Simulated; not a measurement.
# Energy of AlCo along a strain of the cell

System: AlCo (2 atoms in the cell).
Method: DFT PBEsol, scalar-relativistic, plane waves, PAW, no spin polarisation.

The 5 runs differ only in the geometry, by a strain of the cell at fixed fractional positions. Against run 3, the strain is εzz = η. The structure derives from a Materials Project entry.

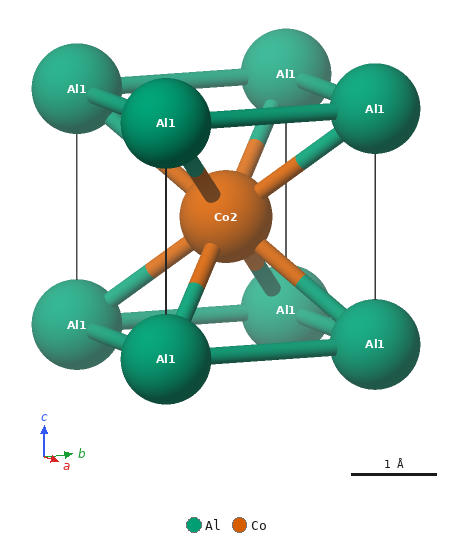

Figure 1. The structure of run 3 (ball-and-stick view of the cell of the calculation, seen slightly off an axis; atoms are numbered from 1 in the order of the input). An atom can appear more than once, as a periodic image.

**Input of run 3**
```yaml
crystal:
  lattice:
    - [2.6814562592, 0.0, 0.0]
    - [0.0, 2.6814562592, 0.0]
    - [0.0, 0.0, 2.822585536]
  atoms:
    - { symbol: Al, position: [0.0, 0.0, 0.0] }
    - { symbol: Co, position: [0.5, 0.5, 0.5] }
basis:
  ecutwfc: 420
kpoints:
  mp_grid: { grid: [22, 22, 22] }
hamiltonian:
  xc: pbesol
scf:
  occupations: { method: gaussian, width: 0.15 }
output:
  forces: true
  stress: true
  eigenvalues: true
```

Command:
```bash
dft run input.yaml --threads 2 --pin off --max-ram 5120MiB --backend cpu --events-out ev --progress --plain --runs-dir out
```

Lattice vectors (Å) and fractional positions of run 3:
```
   2.681456    0.000000    0.000000
   0.000000    2.681456    0.000000
   0.000000    0.000000    2.822586
Al  0.000000  0.000000  0.000000
Co  0.500000  0.500000  0.500000
```

Run 2 differs from it as follows:
```diff
-    - [0.0, 0.0, 2.822585536]
+    - [0.0, 0.0, 2.7520208976]
```

**Results, with one run withheld**

```csv
run,strain parameter η (%),"free energy per atom, from the lowest run given (meV)",pressure (GPa)
1,−5.0000,125.72,41.33
2,−2.5000,?,?
3,0.0000,33.86,25.21
4,2.5000,10.99,18.71
5,5.0000,0.00,13.01
```

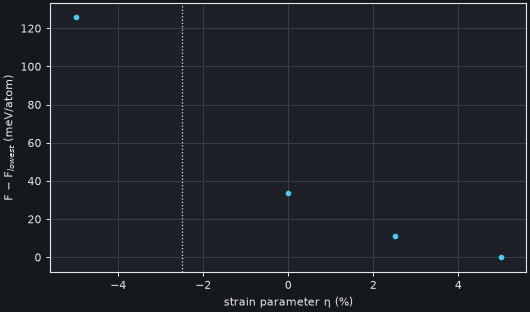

Figure 2. Free energy per atom of the runs given; the dotted line marks run 2.

Estimate the energy of run 2 from the others.

A quadratic polynomial in the coordinate, fitted to the 4 runs given, misses them by at most 0.76 meV per atom. With x = η − 0.6250, it reads F = 27.044 − 11.108 x + 1.1409 x² (meV per atom). At run 2 it gives 72.90 meV per atom, and the run itself gives 70.89. The fit has no minimum inside this range. The fit misses that run by 2.01 meV per atom.

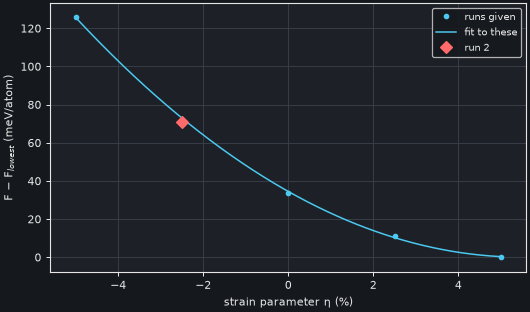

Figure 3. The fit and the withheld run.

**Output, shortened to warnings, some set-up lines, iterations and results (run 2)**
```
Basis set: ecut = 420 eV, 389 PW (Γ), exchange–correlation on 36×36×40 points (8 copies of the dense FFT grid, shifted against one another)
Symmetry: 16 space group operations
k-points: 936 of 10648
Initial density: superposition of atomic densities (neutral atoms: chi_scale 0, normalization atom), corrected by the library's trained network
[...]
SCF iter   1: F=—  HF=-5618.543321 eV  |F-HF|=—  |Δ(HF+E_count)|=         —  Δρ=3.36e-2  dr2=1.37e-1  ethr=1.77e-3  ⟨swp⟩=4.2  Hψ=60037  notcnv=0
SCF iter   2: F=—  HF=-5618.529763 eV  |F-HF|=—  |Δ(HF+E_count)|=   1.36e-2  Δρ=1.54e-2  dr2=3.35e-2  ethr=6.87e-4  ⟨swp⟩=1.9  Hψ=22303  notcnv=0  defer=23
SCF iter   3: F=—  HF=-5618.525605 eV  |F-HF|=—  |Δ(HF+E_count)|=   4.16e-3  Δρ=2.06e-3  dr2=6.12e-4  ethr=1.68e-4  ⟨swp⟩=1.0  Hψ=13126  notcnv=0  defer=23
SCF iter   4: F=—  HF=-5618.525546 eV  |F-HF|=—  |Δ(HF+E_count)|=   5.90e-5  Δρ=2.78e-4  dr2=3.00e-6  ethr=3.06e-6  ⟨swp⟩=1.9  Hψ=15669  notcnv=0  defer=23
SCF iter   5: F=—  HF=-5618.525418 eV  |F-HF|=—  |Δ(HF+E_count)|=   1.28e-4  Δρ=2.04e-5  dr2=3.77e-8  ethr=5.00e-10  ⟨swp⟩=4.4  Hψ=66715  notcnv=0
SCF iter   6: F=-5618.525418 eV  HF=-5618.525418 eV  |F-HF|=9.86e-10  |Δ(HF+E_count)|=   7.13e-9  Δρ=4.68e-6  dr2=1.62e-9  ethr=1.88e-10  ⟨swp⟩=2.0  Hψ=41935  notcnv=0
SCF 1 converged in 6 iterations: F = -5618.525418 eV  dr2 = 1.62e-9
SCF converged after 6 iterations
Free energy (F): -5618.525418 eV
Harris-Foulkes:  -5618.525418 eV  (|F-HF|=9.86e-10)
Internal energy: -5618.517983 eV  (E = F + TS)
E sigma→0 (E₀):  -5618.521700 eV
Entropy (-TS):   -0.007435 eV (-3.717 meV/atom)
Fermi energy:    17.237320 eV
--- Per-component energies (eV) ---
  E_band       = -235.046790
  E_kinetic    = 492.081846
  E_local      = -3478.699632  (includes V_loc(G=0)·N_el)
  E_nonlocal   = 469.573724
  E_hartree    = 1510.522900
  E_xc         = -202.335161
  E_vxc        = -240.404392  (∫ρ·V_xc dr)
  E_paw        = -1941.811966  (= ΣΔE_a)
  E_vpaw       = -498.646491  (= ΣTr[D̂ρ^β])
  E_aug_tail   = 0.000054  (compensation charges beyond the density's cutoff)
  E_ewald      = -2468.057306
  E_core_change = 0.207558  (= ΣΔE_core)
  E_smearing   = -0.007435  (= −TS)
  E_closure    = -0.000000  (closes the sum)
  Σ components = -5618.525418   (vs F -5618.525418, Δ=0.00e0)
--- Forces (eV/Å), atoms counted from 1 ---
  atom   1  Al    -0.00000000     0.00000000     0.00000000
  atom   2  Co     0.00000000    -0.00000000     0.00000000
  max |Σ_I F_I| component: 1.22e-29 eV/Å
--- Stress (GPa, compression-positive) ---
       34.749809       0.000000       0.000000
        0.000000      34.749809       0.000000
        0.000000       0.000000      28.515361
  P = ⅓ Tr σ = 32.6717 GPa (326.717 kbar)
```

Notes: The run has no spin polarisation, so a magnetic state may lie lower.

Time and hardware: 5 timed runs behind this (PBEsol single point; inputs of 2 atoms) took 6 to 13 s of wall time each (median 12 s), on 2 threads of Intel Xeon Platinum 8259CL (Skylake/Cascade Lake). The hosts were shared, and the program was a development build.
